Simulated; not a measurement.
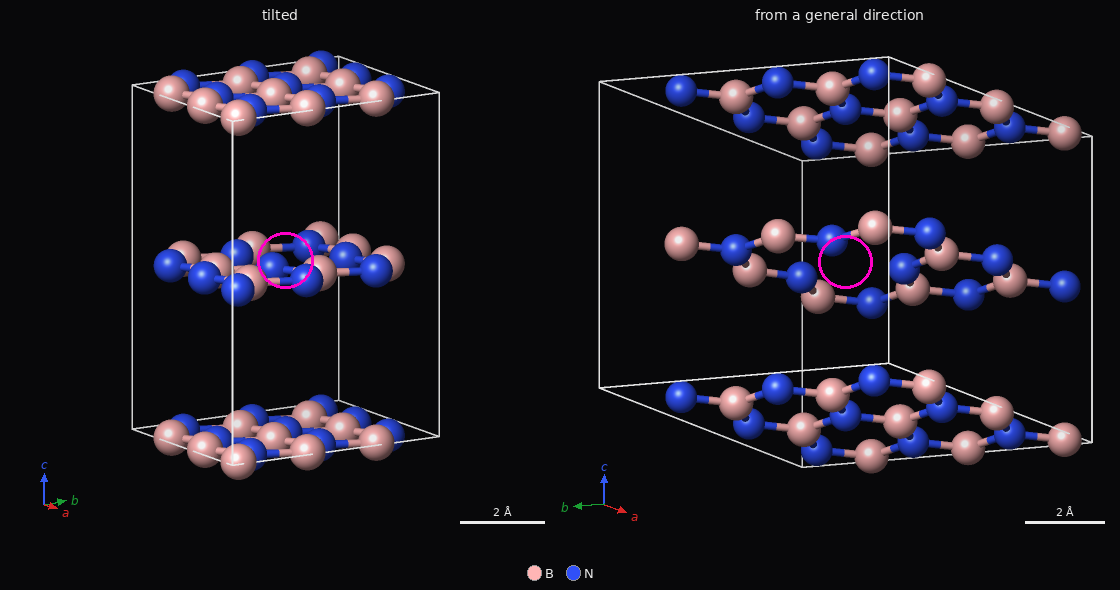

We look at a ball-and-stick model of the crystal slightly off an axis and from a general direction. The outline marks the supercell. The host is BN, in a cell of 36 sites, and the cell carries a charge of +1. A ring marks the defect's site.

Describe the defect.

Answer. A boron vacancy. Around the empty site lie three N at about 1.5 Å.

The calculation used DFT PBE, scalar-relativistic, plane waves, PAW, with 420 eV cutoff, k-grid 2×2×2, Gaussian smearing of 0.01 eV, collinear spins.

Does the cell have a net magnetic moment?

Answer. Yes, a net moment of 0.4 μB per cell in this solution, though bands are partly filled on the k-mesh, so it needn't be a moment of the defect.

The atoms were relaxed in the host's cell with DFT PBE, scalar-relativistic, plane waves, PAW.

Cost: the PBE relaxation behind this (35 atoms in its input) took 80 s of wall time on 4 threads of Arm Neoverse V1, with a peak memory of 1.6 GiB. The machine was shared, and the program was a development build.
